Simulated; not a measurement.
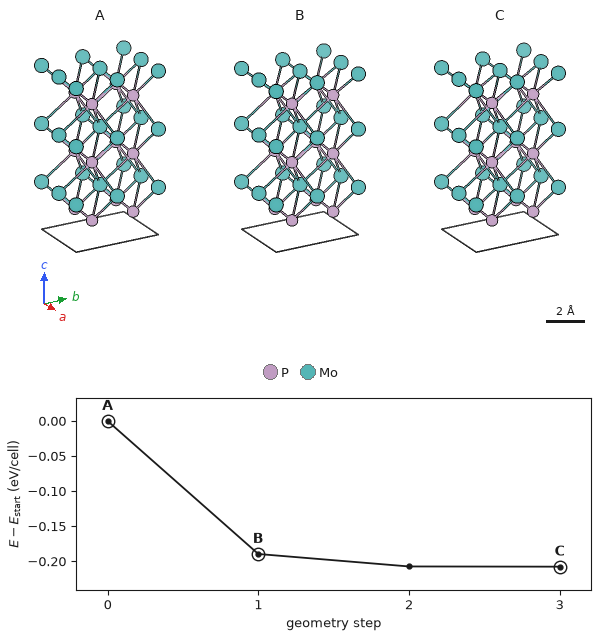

Frames of a constrained relaxation of a slab of composition MoP (cut from the P-6m2 phase), marked on the history of the run. The picture is a ball-and-stick view of the 2 × 2 repeat of the cell, outlined in the plane, without the vacuum, seen slightly off an axis.

Case: clean slab, lower half held. The slab is the (0 0 1) face of MoP. 3 atoms are held fixed.

All numbers below come from DFT PBEsol, scalar-relativistic, plane waves, PAW.

Input file:
```yaml
crystal:
  lattice:
    - [3.2062346807, 0.0, 0.0]
    - [-1.6031173403, 2.7766806839, 0.0]
    - [0.0, 0.0, 24.935337741]
  atoms:
    - { symbol: P, position: [0.3333333333, 0.6666666667, 0.3408816872] }
    - { symbol: Mo, position: [0.0, 0.0, 0.4045290123] }
    - { symbol: P, position: [0.3333333333, 0.6666666667, 0.4681763374] }
    - { symbol: Mo, position: [0.0, 0.0, 0.5318236626] }
    - { symbol: P, position: [0.3333333333, 0.6666666667, 0.5954709877] }
    - { symbol: Mo, position: [0.0, 0.0, 0.6591183128] }
basis:
  ecutwfc: 420
kpoints:
  mp_grid: { grid: [9, 9, 1] }
hamiltonian:
  xc: pbesol
scf:
  occupations: { method: gaussian, width: 0.1 }
output:
  forces: true
  eigenvalues: true
  write_density: true
  write_potential: true
  elf: true
  volumetric_format: npy
relax:
  adjacent_minimum: "off"
  f_tol: 0.03
  max_steps: 70
  constraints: [{ sites: [0, 1, 2] }]
efield:
  axis: 3
  dipole_correction: true
  ramp_width: 0.04
```

Run as
```bash
dft run input.yaml --threads 2 --pin off --max-ram 5120MiB --backend cpu --events-out ev --progress --plain --runs-dir out
```

> What happens along the run?

The energy falls by 0.208 eV per cell of the calculation in 3 geometry steps. Largest force component left free by the constraints: 2.2 eV/Å at the start, 0.0069 eV/Å at the end. The largest move is that of Mo6, 0.12 Å along the normal (−c). Largest moves by element: Mo 0.12 Å, P 0.07 Å. The lattice vectors keep their values. Some distances before and after: P5–Mo6 2.438 → 2.321 Å, Mo4–Mo6 3.174 → 3.061 Å, Mo4–P5 2.438 → 2.487 Å, P3–Mo4 2.438 → 2.433 Å. Bond angles that change, for instance: Mo6–P5–Mo6 82.2° → 87.4°, P5–Mo6–P5 82.2° → 87.4°, Mo4–P5–Mo6 81.2° → 79.0°. From step 0 to 1: Mo6 moves most (0.16 Å), energy −0.189 eV per cell of the calculation. From step 1 to 3: P5 moves most (0.05 Å), energy −18.1 meV per cell of the calculation.

| step | E − E(0), meV/atom | largest force component, eV/Å |
| --- | --- | --- |
| 0 | 0.00 | 2.1611 |
| 1 | -31.57 | 0.6674 |
| 2 | -34.53 | 0.0812 |
| 3 | -34.58 | 0.0069 |

Time and hardware: a run of the PBEsol relaxation behind this (6 atoms in its input) took 25 s of wall time on 2 threads of Arm Neoverse V1, with a peak memory of 0.46 GiB. The host was shared with other jobs. The program was a development build.
